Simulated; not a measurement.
ZrN: several calculations on one system

## 1. Vibrations

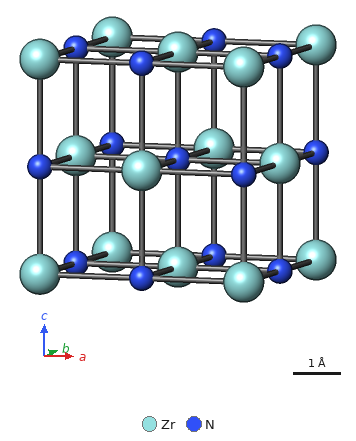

Phonons of a crystal of ZrN relaxed at −3 GPa, space group Fm-3m (No. 225), at the zone centre. Style: ball-and-stick. Shown: the conventional cell (4 times the calculation's cell), slightly off an axis. Lengths and directions refer to the drawn axes.

The calculation used an electronic-structure code, DFT PBE, scalar-relativistic, plane waves, PAW.

Input file:
```yaml
crystal:
  lattice:
    - [0.0, 2.3073751339, 2.3073751339]
    - [2.3073751339, 0.0, 2.3073751339]
    - [2.3073751339, 2.3073751339, 0.0]
  atoms:
    - { symbol: Zr, position: [0.0, 0.0, 0.0] }
    - { symbol: "N", position: [0.5, 0.5, 0.5] }
basis:
  ecutwfc: 420
kpoints:
  mp_grid: { grid: [16, 16, 16] }
hamiltonian:
  xc: pbe
scf:
  occupations: { method: fermi_dirac, width: 0.15 }
output:
  eigenvalues: true
phonons:
  method: dfpt
  eigenvectors: true
```

Launched with:
```bash
dft run input.yaml --threads 1 --pin off --max-ram 3072MiB --backend cpu --events-out ev --progress --plain --runs-dir out
```

The frequencies depend somewhat on the k-mesh and the smearing.

**Which optical modes does it have, at what frequencies, and is it stable there?**

The calculation's cell holds 2 atoms, so there are 3 optical modes, in 1 level. The optical modes span T₁u. No level is unstable.

```csv
level,symmetry,frequency (cm⁻¹),activity
1,T₁u,463,infrared-active
```

In this calculation the crystal has no gap, so free carriers would screen its infrared response.

The displacement patterns (one member of each degenerate set):

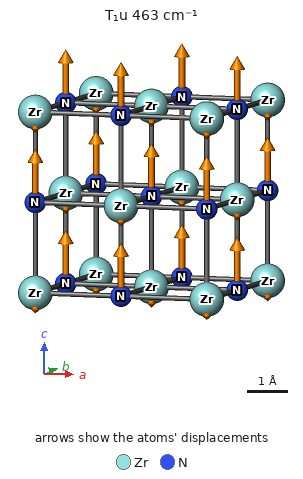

## 2. Vibrations

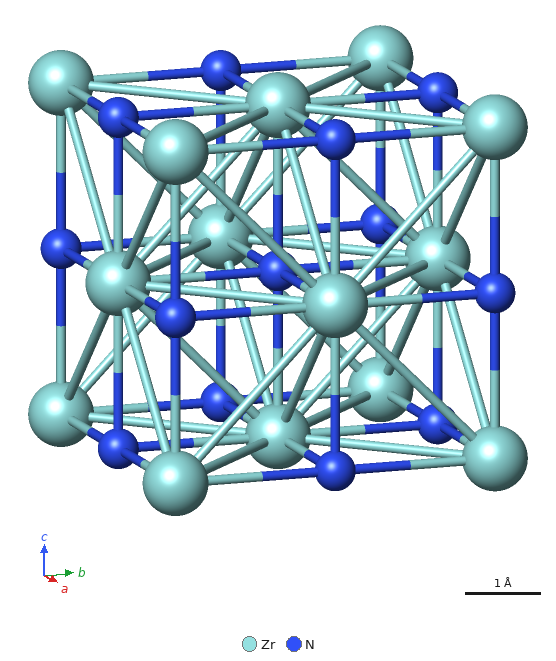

Normal modes of a crystal of ZrN relaxed at 3 GPa, space group Fm-3m (No. 225), at the zone centre. Style: ball-and-stick. Shown: the conventional cell (4 times the calculation's cell), slightly off an axis. Lengths and directions refer to the drawn axes.

The calculation used DFT PBEsol, scalar-relativistic, plane waves, PAW.

The input:
```yaml
crystal:
  lattice:
    - [0.0, 2.2682763633, 2.2682763633]
    - [2.2682763633, 0.0, 2.2682763633]
    - [2.2682763633, 2.2682763633, 0.0]
  atoms:
    - { symbol: Zr, position: [0.0, 0.0, 0.0] }
    - { symbol: "N", position: [0.5, 0.5, 0.5] }
basis:
  ecutwfc: 420
kpoints:
  mp_grid: { grid: [16, 16, 16] }
hamiltonian:
  xc: pbesol
scf:
  occupations: { method: fermi_dirac, width: 0.15 }
output:
  eigenvalues: true
phonons:
  method: dfpt
  eigenvectors: true
```

Launched with:
```bash
dft run input.yaml --threads 1 --pin off --max-ram 3072MiB --backend cpu --events-out ev --progress --plain --runs-dir out
```

The frequencies depend somewhat on the k-mesh and the smearing.

List the optical modes.

The calculation's cell holds 2 atoms, so there are 3 optical modes, in 1 level. The optical modes span T₁u. No level is unstable.

| level | symmetry | frequency (cm⁻¹) | activity |
| --- | --- | --- | --- |
| 1 | T₁u | 509 | infrared-active |

In this calculation the crystal has no gap, so free carriers would screen its infrared response.

The modes drawn as arrows (one member of each degenerate set):

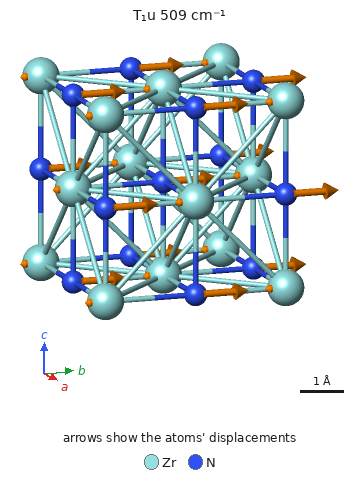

## 3. One mode

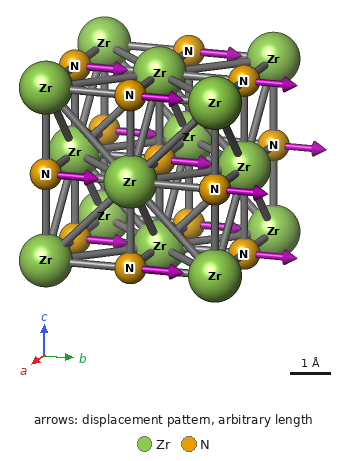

One vibrational mode of a crystal of ZrN relaxed at 15 GPa at the zone centre. The purple arrows give the relative displacements of the atoms. The picture is a ball-and-stick view of the conventional cell (4 times the calculation's cell), seen slightly off an axis. Lengths and directions refer to the drawn axes.

The calculation used DFT PBEsol, scalar-relativistic, plane waves, PAW. (plane-wave cutoff 420 eV; k-point mesh 16 × 16 × 16; occupations fermi dirac; smearing width 0.15 eV; target pressure 15 GPa; no spin polarisation)

The frequencies depend somewhat on the k-mesh and the smearing.

> Describe the mode and give its frequency.

This is the T₁u mode (triply degenerate; one member of the set is drawn) at 548 cm⁻¹, the only optical level, infrared-active by symmetry. The N sublattice moves against the Zr sublattice, along b; it stretches short N–Zr bonds (2.24 Å); the kinetic energy is shared as N 87 %, Zr 13 %. In this calculation the crystal has no gap, so free carriers would screen its infrared response.

## 4. One mode

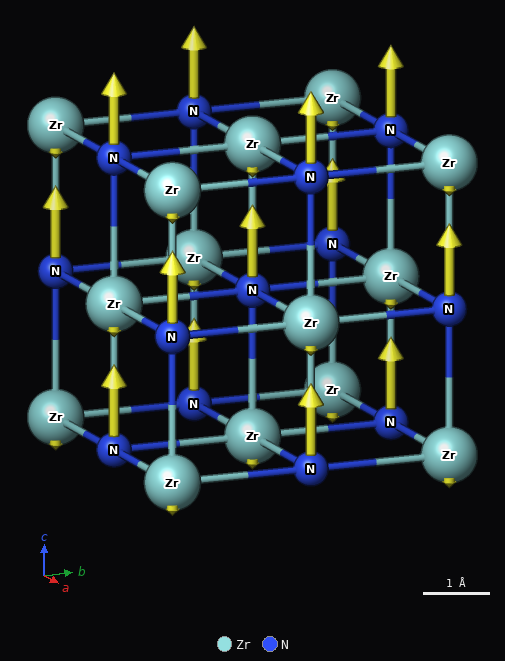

One vibrational mode of crystalline ZrN at 1.02 times its rest volume at the zone centre. The yellow arrows are the displacements of the atoms (eigenvector over the root of the mass), of arbitrary overall length and sign. The picture is a ball-and-stick view of the conventional cell (4 times the calculation's cell), seen slightly off an axis. Lengths and directions refer to the drawn axes.

Method: DFT PBEsol, scalar-relativistic, plane waves, PAW. Settings: plane-wave cutoff 420 eV; k-point mesh 16 × 16 × 16; occupations fermi dirac; smearing width 0.15 eV; no spin polarisation.

The frequencies depend somewhat on the k-mesh and the smearing.

> Describe the mode and give its frequency.

This is the T₁u mode (triply degenerate; one member of the set is drawn) at 479 cm⁻¹, the only optical level, infrared-active by symmetry. The N sublattice moves against the Zr sublattice, along c; it stretches short N–Zr bonds (2.29 Å); the kinetic energy is shared as N 87 %, Zr 13 %. In this calculation the crystal has no gap, so free carriers would screen its infrared response.

## 5. Softest mode

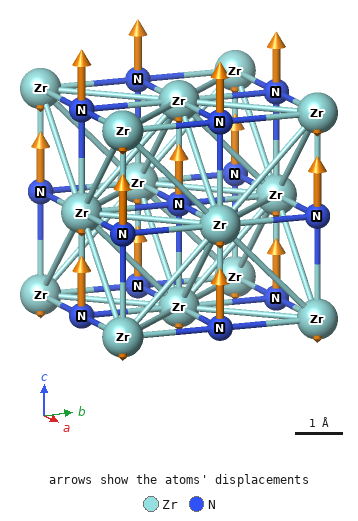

The lowest optical mode of solid ZrN relaxed at 8 GPa, space group Fm-3m (No. 225), at the zone centre. The orange arrows are the displacements of the atoms (eigenvector over the root of the mass), of arbitrary overall length and sign. A ball-and-stick model of the conventional cell (4 times the calculation's cell), seen slightly off an axis. Lengths and directions refer to the drawn axes.

Theory: DFT PBEsol, scalar-relativistic, plane waves, PAW. Set-up: plane-wave cutoff 420 eV; k-point mesh 16 × 16 × 16; occupations fermi dirac; smearing width 0.15 eV; target pressure 8 GPa; no spin polarisation.

The frequencies depend somewhat on the k-mesh and the smearing.

Is this crystal at a minimum with respect to the drawn distortion?

Yes: this softest mode has a real frequency, and so have all others here. That speaks for this wave vector alone: the rest of the zone isn't judged here. This is the T₁u mode (triply degenerate; one member of the set is drawn) at 526 cm⁻¹, the only optical level, infrared-active by symmetry. The N sublattice moves against the Zr sublattice, along c; it stretches short N–Zr bonds (2.26 Å); the kinetic energy is shared as N 87 %, Zr 13 %. In this calculation the crystal has no gap, so free carriers would screen its infrared response.

## 6. Softest mode

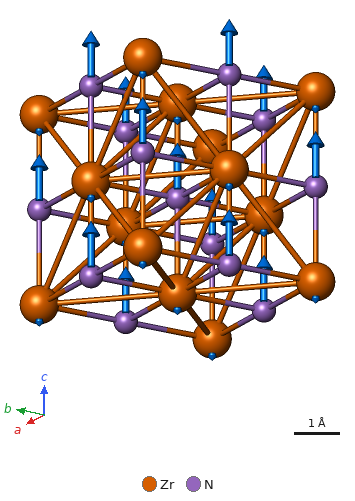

The lowest optical mode of solid ZrN at 0.98 times its rest volume, space group Fm-3m (No. 225), at the zone centre. The blue arrows give the relative displacements of the atoms. The picture is a ball-and-stick view of the conventional cell (4 times the calculation's cell), seen from a free direction. Lengths and directions refer to the drawn axes.

Method: DFT PBEsol, scalar-relativistic, plane waves, PAW.

Input
```yaml
crystal:
  lattice:
    - [0.0, 2.2612613178, 2.2612613178]
    - [2.2612613178, 0.0, 2.2612613178]
    - [2.2612613178, 2.2612613178, 0.0]
  atoms:
    - { symbol: Zr, position: [0.0, 0.0, 0.0] }
    - { symbol: "N", position: [0.5, 0.5, 0.5] }
basis:
  ecutwfc: 420
kpoints:
  mp_grid: { grid: [16, 16, 16] }
hamiltonian:
  xc: pbesol
scf:
  occupations: { method: fermi_dirac, width: 0.15 }
output:
  eigenvalues: true
phonons:
  method: dfpt
  eigenvectors: true
```

Run as
```bash
dft run input.yaml --threads 1 --pin off --max-ram 3072MiB --backend cpu --events-out ev --progress --plain --runs-dir out
```

The frequencies depend somewhat on the k-mesh and the smearing.

Question: Is the structure stable against all modes at this point?

Answer: Yes: this softest mode has a real frequency, and so have all others here. That speaks for this wave vector alone: the rest of the zone isn't judged here. This is the T₁u mode (triply degenerate; one member of the set is drawn) at 15.5 THz, the only optical level, infrared-active by symmetry. The N sublattice moves against the Zr sublattice, along c; it stretches short N–Zr bonds (2.26 Å); the kinetic energy is shared as N 87 %, Zr 13 %. In this calculation the crystal has no gap, so free carriers would screen its infrared response.

Wall times: PBEsol phonon run (5 runs), 13 to 14 s each on one thread of AMD EPYC 9R45 (Zen 5); PBE phonon run, 21 s on one thread of Intel Xeon Platinum 8488C (Sapphire Rapids). The times give a sense of scale, and aren't a controlled comparison. The hosts were shared, so the times are rough. The program was a development build.
